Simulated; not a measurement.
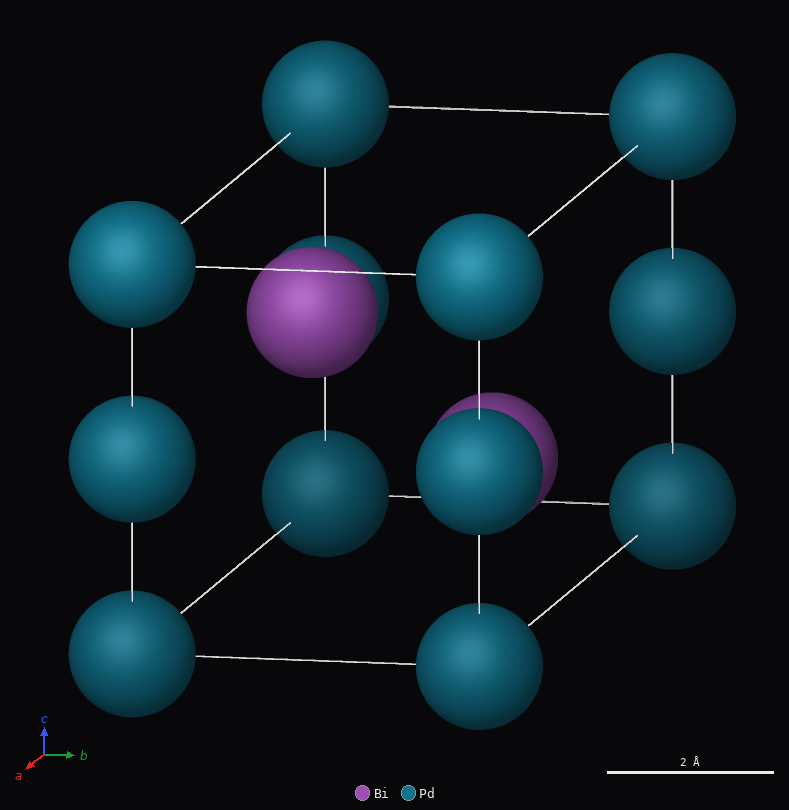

Crystal structure, spheres-only style, seen from a general direction. Lines trace the edges of the conventional unit cell. Cell: a = 4.202 Å, b = 4.202 Å, c = 5.652 Å, α = 90.00°, β = 90.00°, γ = 120.00°.

The stoichiometry is BiPd. The space group is P6_3/mmc (No. 194); the lattice is primitive hexagonal. Prototype: nickel arsenide (NiAs) type. The cell has 4 atoms, namely 2 Bi, 2 Pd. Bi is linked to six Pd at about 2.8 Å. The neighbours of Pd are six Bi and two Pd in a distorted cubic arrangement (about 2.8 Å to Bi, 2.8 Å to Pd).

Provenance: a structure as deposited in the Crystallography Open Database. The cell was then strained or its atoms displaced on purpose. It was run through an electronic-structure code as a DFT input.

The run behind this (4 atoms in its input) needed 14 s of wall time on one thread of Arm Neoverse V1, with a peak memory of 0.49 GiB. The host was shared, and the program was a development build.
